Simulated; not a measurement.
# Single-point calculation, with input and output: TaCo3 (part 1 of 2)

TaCo3 (4 atoms in the cell), computed with DFT, LDA, PAW with the program's default frozen-core files, scalar-relativistic, spin-polarised.

The structure derives from an entry of the Crystallography Open Database. Its volume is 0.76 times that of the source entry. It belongs to a series of runs on one base structure; here: volume scaled by 0.76, PAW files. Figures and captions count atoms from 1; the log counts them from 0 in places.

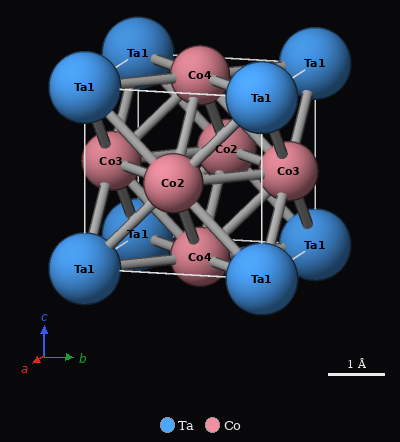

The structure as given in the input (ball-and-stick view of the cell of the calculation, seen slightly off an axis; atoms are numbered from 1 in the order of the input).

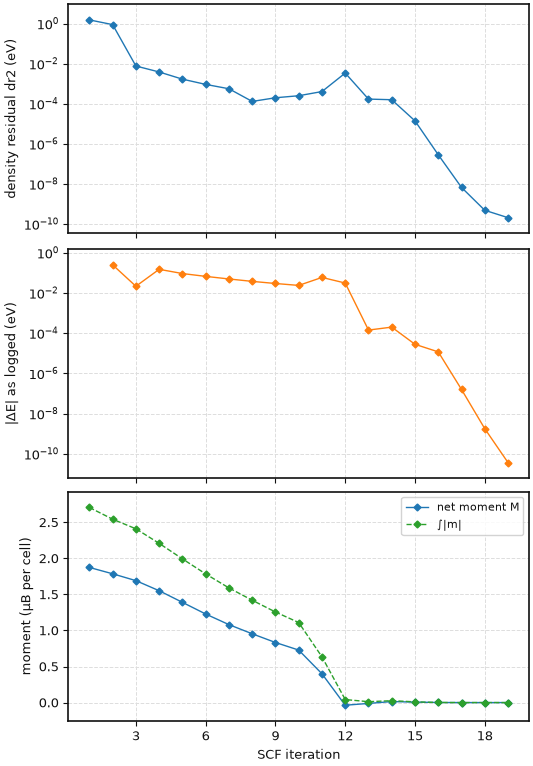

Convergence of the self-consistent field: density residual dr2, size of the energy change and magnetic moment against the SCF iteration. The residual comes down, with one marked jump up, by a factor of about 8, at step 12. The net moment goes from 1.9 to 0.0 μB per cell, and ∫|m| falls to zero.

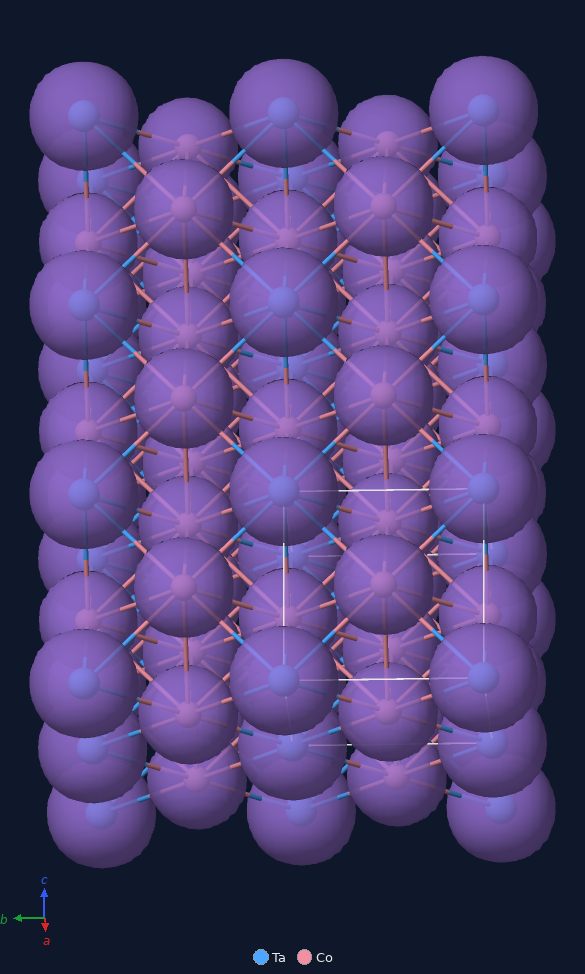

Isosurface of the valence electron density at 1 e/Å³ (purple), seen at an oblique angle. Sticks mark near contacts. The outline is the cell set on symmetry axes. At this value the density breaks into separate islands; it holds about 80 % of the electrons treated as valence (semicore included). It is pinched off along the Ta–Co (2.37 Å) and Co–Co (2.37 Å) contacts. On the grid the lowest density along these lines, outside the cores, is 0.53 e/Å³ (Ta–Co, 2.37 Å) and 0.46 e/Å³ (Co–Co, 2.37 Å). The plotted fields are those of the smooth pseudo-waves, so they aren't physical inside the PAW spheres.

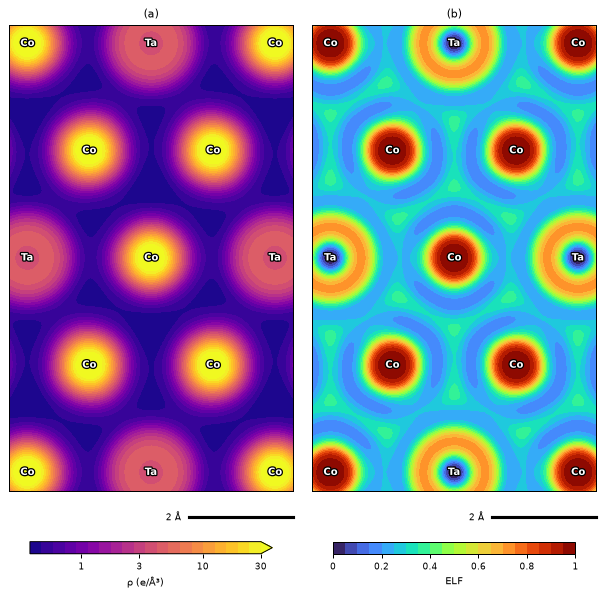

(a) valence electron density; (b) ELF on the (111) plane of the conventional cell. The plane passes through Ta and Co nuclei. Ta–Co (2.37 Å): the density is about 0.53 e/Å³ at the midpoint; the ELF is about 0.25 at the midpoint (no localised pair between them). Co–Co (2.37 Å): ρ at the midpoint is about 0.46 e/Å³; the ELF is about 0.30 at the midpoint; no localised pair between them. Away from the nuclei the density in this plane falls to 0.38 e/Å³ at its lowest. The strong features right at Ta and Co lie inside the PAW spheres (semicore, d or f shells) and say nothing about bonding.

The input and output of the run follow.

Input file
```yaml
crystal:
  lattice:
    - [3.3491705344, 0.0, 0.0]
    - [0.0, 3.3491705344, 0.0]
    - [0.0, 0.0, 3.3491705344]
  atoms:
    - { symbol: Ta, position: [0.0, 0.0, 0.0] }
    - { symbol: Co, position: [0.0, 0.5, 0.5], spin: 2.0 }
    - { symbol: Co, position: [0.5, 0.0, 0.5], spin: 2.0 }
    - { symbol: Co, position: [0.5, 0.5, 0.0], spin: 2.0 }
magnetization:
  spin_polarized: true
kpoints:
  mp_grid: { grid: [9, 9, 9] }
scf:
  occupations: { method: fermi_dirac, width: 0.08 }
  lower_state_search: "off"
hamiltonian:
  xc: lda
  pseudopotentials: { kind: paw }
output:
  forces: true
  stress: true
  eigenvalues: true
  populations: true
  write_density: true
  write_potential: true
  elf: true
  volumetric_format: npy
```

Launch command:
```bash
dft run input.yaml --threads 2 --pin off --max-ram 6144MiB --backend cpu --events-out ev --progress --plain --runs-dir out
```

Output
```
Engine: dft, aarch64-unknown-linux-gnu
Pseudopotentials: kind: paw
Pseudopotential: Ta, paw, valence charge 13, recommended cutoff 420 eV (normal), Ta.paw
Pseudopotential: Co, paw, valence charge 17, recommended cutoff 420 eV (normal), Co.paw
Functional definition: SPW92
  exchange = slater_x
  correlation = pw_c
Crystal: 4 atoms, lattice volume = 37.567 Å³
Basis set: ecut = 420 eV, 739 PW (Γ)
Bands: 42, of which v1, the nominal top of the filled ones, is band 32 counted from 1 (31 counted from 0)
Symmetry: 48 space group operations
Space group: Pm-3m (ITA 221), of the structure as read, at distance tolerance 3.3e-5 Å
Magnetic group: BNS 221.92 (UNI 1594), of the structure as read, at distance tolerance 3.3e-5 Å
k-points: 35 of 729
Non-local potential: Ta, projectors of the file, l = 0: 3, l = 1: 2, l = 2: 2, l = 3: 1
Non-local potential: Co, projectors of the file, l = 0: 3, l = 1: 2, l = 2: 3, l = 3: 1
PAW form: soft (Blöchl's): semilocal exchange-correlation on the pseudo side does not see the compensation charge
PAW frozen core: Ta, regenerated for the run's functional, and the local potential with it (the file was generated under x = pbe(κ = 0.804, μ = 0.2195149727645171), c = pbe(β = 0.06672455060314922))
PAW frozen core: Co, regenerated for the run's functional, and the local potential with it (the file was generated under x = pbe(κ = 0.804, μ = 0.2195149727645171), c = pbe(β = 0.06672455060314922))
PAW one-centre angular grid: Ta, 590 points (default); XC on 64 Gauss nodes
PAW one-centre angular grid: Co, 590 points (default); XC on 64 Gauss nodes
Initial density: superposition of atomic densities (chi_scale 0.1, normalization cell)
Starting moments: Σ|m| = 6 μB on 3 of 4 sites
Initial wavefunctions: pseudopotential atomic-orbital guess
Functional: x = slater, c = lda
iter 1 solved again at ethr=2.36e-3 eV; its pass at ethr=3.10e-3 eV (dr2=1.51e0 eV) is discarded
```

Timing: the run behind this (4 atoms in its input) took 7.7 s on 2 threads of Arm Neoverse V2, with a peak memory of 0.37 GiB. The host was shared, and the program was a development build.
